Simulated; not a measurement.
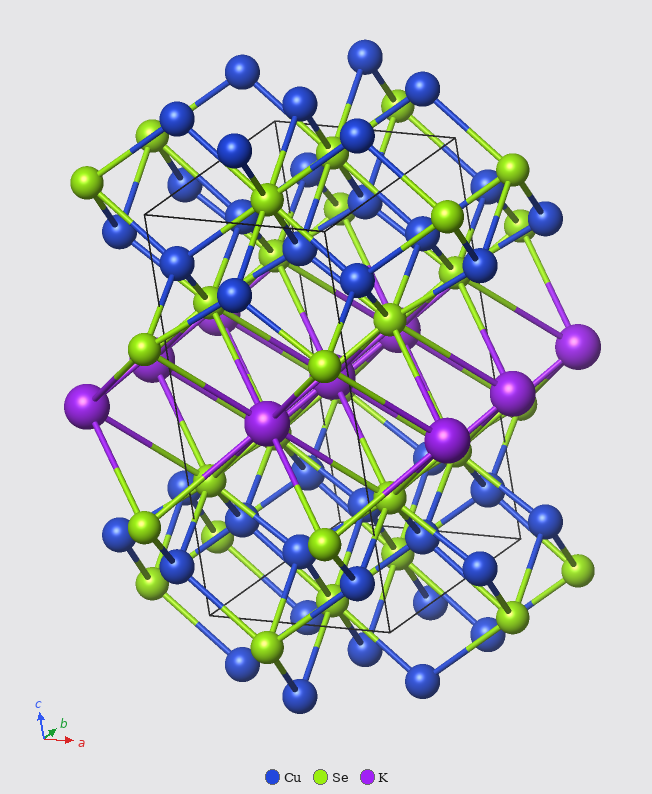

View slightly off an axis, drawn as a ball-and-stick model. The lines enclose the cell (the run's own, in a reduced setting); boundary atoms appear with their images. The first bonded neighbours in the surrounding cells are also shown.

```yaml
crystal:
  lattice:
    - [0.00000, 4.05284, 0.00000]
    - [-8.10568, 0.00000, 0.00000]
    - [4.05284, 0.00000, 9.80233]
  atoms:
    - { symbol: Cu, position: [0.50000, 0.08073, 0.16146] }
    - { symbol: Cu, position: [0.50000, 0.58073, 0.16146] }
    - { symbol: Cu, position: [0.00000, 0.83073, 0.16146] }
    - { symbol: Cu, position: [0.00000, 0.33073, 0.16146] }
    - { symbol: Cu, position: [0.50000, 0.41927, 0.83854] }
    - { symbol: Cu, position: [0.50000, 0.91927, 0.83854] }
    - { symbol: Cu, position: [0.00000, 0.66927, 0.83854] }
    - { symbol: Cu, position: [0.00000, 0.16927, 0.83854] }
    - { symbol: Se, position: [0.50000, 0.75000, 0.00000] }
    - { symbol: Se, position: [0.50000, 0.25000, 0.00000] }
    - { symbol: Se, position: [0.00000, 0.15055, 0.30109] }
    - { symbol: Se, position: [0.00000, 0.65054, 0.30109] }
    - { symbol: Se, position: [0.00000, 0.34945, 0.69891] }
    - { symbol: Se, position: [0.00000, 0.84945, 0.69891] }
    - { symbol: K, position: [0.50000, 0.50000, 0.50000] }
    - { symbol: K, position: [0.50000, 0.00000, 0.50000] }
```

Computational set-up: unnamed code, DFT, PAW plane waves, r2SCAN, a plane-wave cutoff of 500 eV, k-points about 0.31 Å⁻¹ apart, Fermi-Dirac smearing of 0.015 eV, collinear spins.

What does a Bader analysis give?

K +0.82 e; Cu +0.42 e; Se -0.86 to -0.76 e.

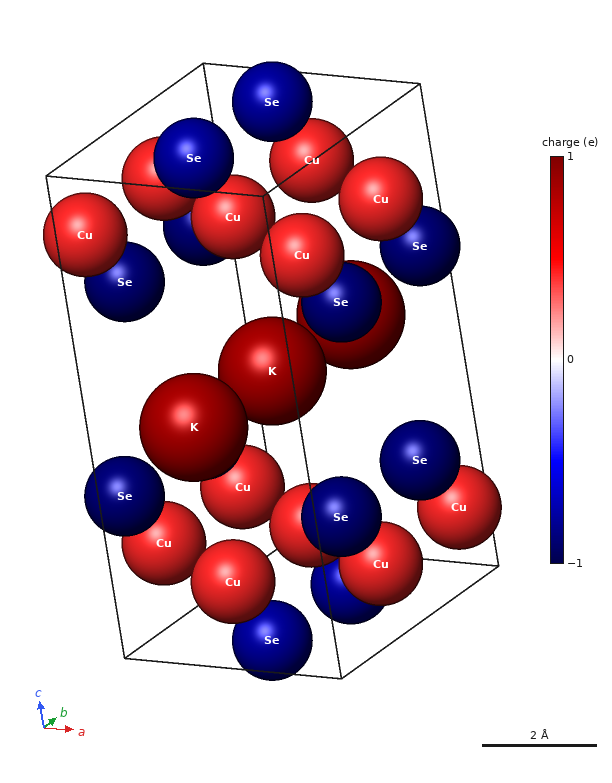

The atoms coloured by those charges.

Note that this is a measured structure from the Crystallography Open Database, scaled to 102.6 % of the listed volume, and that it hasn't been relaxed. The program was used for an electronic-structure calculation on it.

Run time: the run behind this (16 atoms in its input) took 2.8 min on 2 threads (processor not recorded). The program was a development build.
